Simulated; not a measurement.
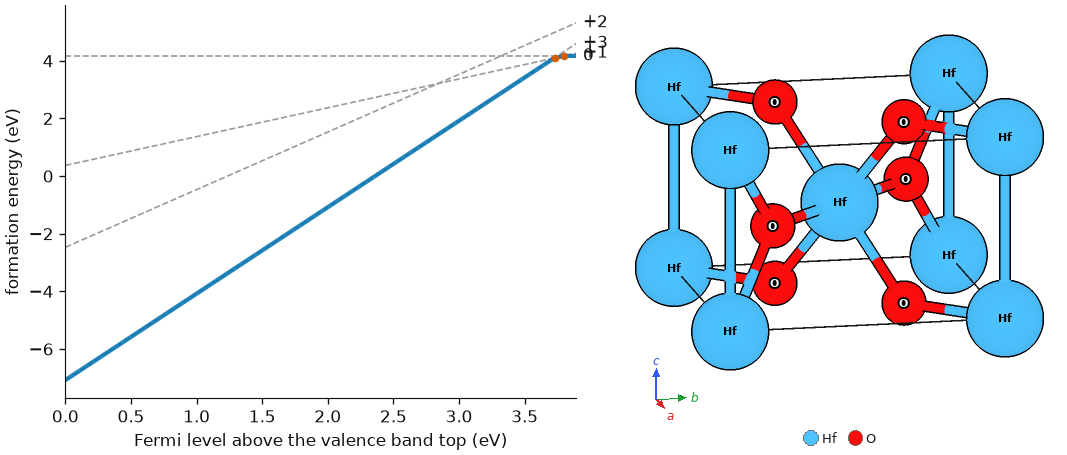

Formation energy of each charge state against the Fermi level for interstitial (added B) in HfO₂. The thick line follows the lowest charge state; the axis spans the host's computed gap. The cell is drawn beside the plot.

The stable charge changes at 3.73 eV (+3/+1) and 3.80 eV (+1/0) above the valence band top. Of the charges run, the lowest is +3 at the valence band top, +3 at mid-gap and 0 at the conduction band bottom, 3.89 eV higher. Charge +2 is never the lowest although its neighbours on both sides are, a negative-U behaviour. With the Fermi level at mid-gap the formation energy is −1.2 eV against the elements' standard states.

Computed with an electronic-structure code: charge states of a point defect in a periodic supercell, each relaxed, energies over the elements' standard states with the Fermi level at the host's valence band top, point-charge and potential alignment terms added, no band filling term, levels over that top; plane waves with PAW datasets; energies extrapolated to zero smearing. Level: PBEsol, allowed.

- host atoms in supercell: 24
- wave cutoff: 420 eV
- k mesh: 2×2×2
- occupations: Gaussian
- smearing width: 0.01 eV
- k shift: (0, 0, 0) (mesh steps)
- start displacement: 0.06 Å
- defect kind: interstitial
- removed element: none
- added element: B
- defect place: (0, 0.5, 0.25) (fraction of the host cell vector)
- host gap: 3.894 eV
- static dielectric xx yy zz: (27.31, 27.31, 31.24)

Cell as given: a = 4.830 Å, b = 4.830 Å, c = 3.210 Å, α = 90.00°, β = 90.00°, γ = 90.00°; 6 atoms.

Caveats: a crossing between the sampled k points may be missed; charged cell in a neutralising background; coarse k mesh; potential alignment in doubt; random start near the defect, other minima possible; small supercell.

Wall time of the runs: PBEsol single point (24 atoms), 3.3 s on 4 threads of AMD EPYC 9R45 (Zen 5); PBEsol relaxation (4 runs, 25 atoms), 1.8 to 9.1 min each on 4 threads of Intel Xeon Platinum 8259CL (Skylake/Cascade Lake). Launch command: `dft run input.yaml --threads 4 --pin off --max-ram 10240MiB --backend cpu --events-out ev --progress --plain --runs-dir out`. The times give a sense of scale, and aren't a controlled comparison. The machines were shared, and the program was a development build.
